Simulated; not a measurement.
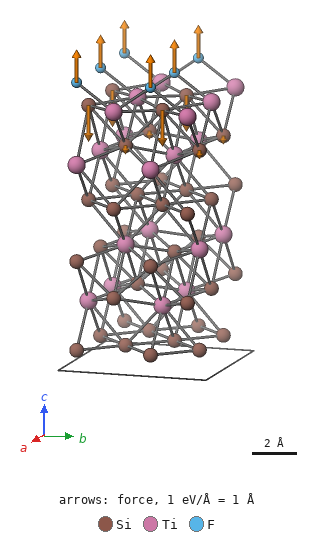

Starting geometry of a slab of composition Ti$_{4}$Si$_{8}$F (cut from the Cmcm phase) with the computed forces as orange arrows. The picture is a ball-and-stick view of the 2 × 2 repeat of the cell, outlined in the plane, without the vacuum, seen slightly off an axis.

Case: F put at a hollow Si-Si site. The slab is the (0 1 0) face of TiSi2 with F on it. 6 atoms are held fixed.

All numbers below come from DFT PBEsol, scalar-relativistic, plane waves, PAW. Set-up: plane-wave cutoff 420 eV; k-point mesh 8 × 8 × 1; occupations gaussian; smearing width 0.1 eV; no spin polarisation; dipole correction; atoms relaxed in a fixed cell; force threshold 0.03 eV/Å; at most 70 steps.

> Is this structure relaxed? If not, where do the atoms go?

It isn't relaxed: the largest force vector, on a Si atom, is 1.72 eV/Å. The atoms end up moving mostly along the starting forces (cosine between the two patterns 0.90). The energy falls by 0.578 eV per cell of the calculation in 4 accepted moves (5 points after the start). The largest force component left free by the constraints goes from 1.7 to 0.0063 eV/Å. The line search rejected the trial step at point 3 of the run, counted from 0. The largest move is that of a Si atom, 0.32 Å along the normal (−c). By element the largest moves are Si 0.32 Å, F 0.29 Å, Ti 0.27 Å. The cell stays as it was. Near-neighbour distances that change, for instance: F–Si 2.252 → 2.677 Å, Si–Ti 2.599 → 2.891 Å, Si–Ti 3.008 → 2.756 Å, Ti–Ti 3.140 → 3.367 Å.

Limits of the set-up: the cell has an odd number of electrons but was run without spin polarisation; the periodic images lie only 3.5 Å apart, so the values are limited by the cell's size.

Cost: the PBEsol relaxation behind this (13 atoms in its input) took 8.8 min (wall time) on one thread of AMD EPYC 7R43 (Zen 3), with a peak memory of 0.8 GiB. The command was `dft run input.yaml --threads 1 --pin off --max-ram 2560MiB --backend cpu --events-out ev --progress --plain --runs-dir out`. The host was shared with other jobs. The program was a development build.
